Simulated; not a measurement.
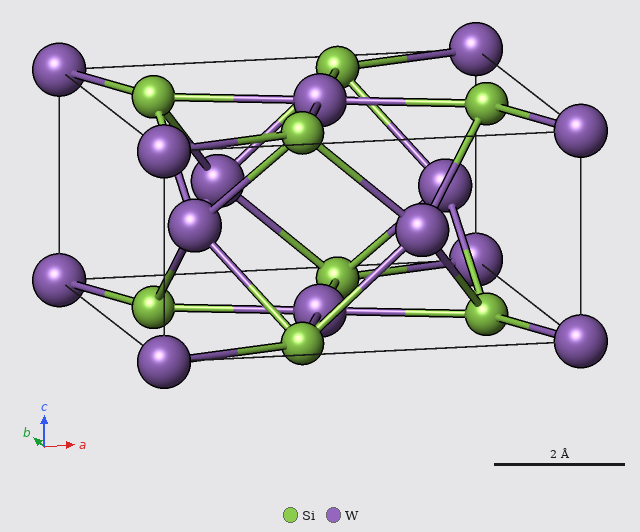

Normal modes of crystalline Si2W3, at the zone centre. A ball-and-stick model of the cell of the calculation, seen slightly off an axis.

Method: DFT PBE, scalar-relativistic, plane waves, PAW. (plane-wave cutoff 420 eV; k-point mesh 6 × 6 × 12; occupations gaussian; smearing width 0.15 eV; no spin polarisation)

**Give the spectrum at this point.**

The calculation's cell holds 10 atoms, so there are 27 optical modes, in 20 levels. The optical modes span 2A₂g + 5E_u + 2B₁g + 2A₂u + 2B₁u + A₁u + 2E_g + 2A₁g + 2B₂g. No level is unstable.

```csv
level,symmetry,frequency (cm⁻¹),activity
1,A₂g,33,silent
2,E_u,36,infrared-active
3,B₁g,84,Raman-active
4,A₂u,101,infrared-active
5,B₁u,105,silent
6,A₁u,107,silent
7,E_g,118,Raman-active
8,E_u,125,infrared-active
9,A₁g,130,Raman-active
10,E_u,141,infrared-active
11,B₂g,148,Raman-active
12,E_g,348,Raman-active
13,E_u,355,infrared-active
14,A₂u,363,infrared-active
15,B₁u,366,silent
16,B₁g,371,Raman-active
17,A₂g,375,silent
18,E_u,401,infrared-active
19,A₁g,418,Raman-active
20,B₂g,470,Raman-active
```

In this calculation the crystal has no gap, so free carriers would screen its infrared response.

The displacement patterns (one member of each degenerate set), 6 of the levels:

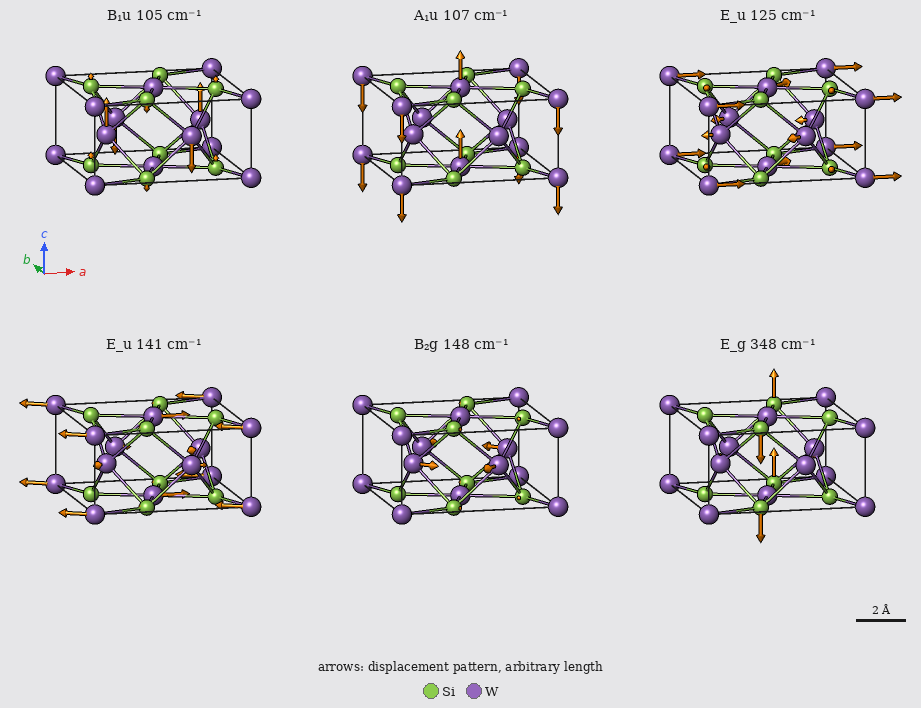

Run time: the PBE phonon run behind this needed 11 min (wall time) on 2 threads of Intel Xeon at 2.5 GHz (Skylake/Cascade Lake), with a peak memory of 1.2 GiB. Launch command: `dft run input.yaml --threads 2 --pin off --max-ram 5120MiB --backend cpu --events-out ev --progress --plain --runs-dir out`. The host was shared, so the time is rough. The program was a development build.
